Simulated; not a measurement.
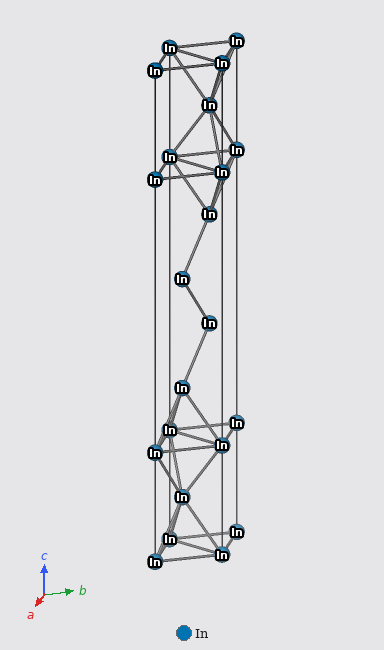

Structure drawing (ball-and-stick), viewed from a general direction. The frame is the conventional unit cell; atoms at its boundary are shown with their periodic copies.

**Count the atoms in the cell.**

9 (indium), counting shared atoms by their share.

**State the space group and its number.**

R-3m (No. 166), with In on 3a and In on 6c.

**What is the name of this structure type?**

Α-samarium (9R) type.

Provenance: a structure listed in the Materials Project. The cell was then strained or its atoms displaced on purpose. It was the input of a calculation with the program.

The run behind this (3 atoms in its input) took 32 s (wall time) on one thread of Arm Neoverse V2, with a peak memory of 0.65 GiB. The host was shared, so the time is rough. The program was a development build.
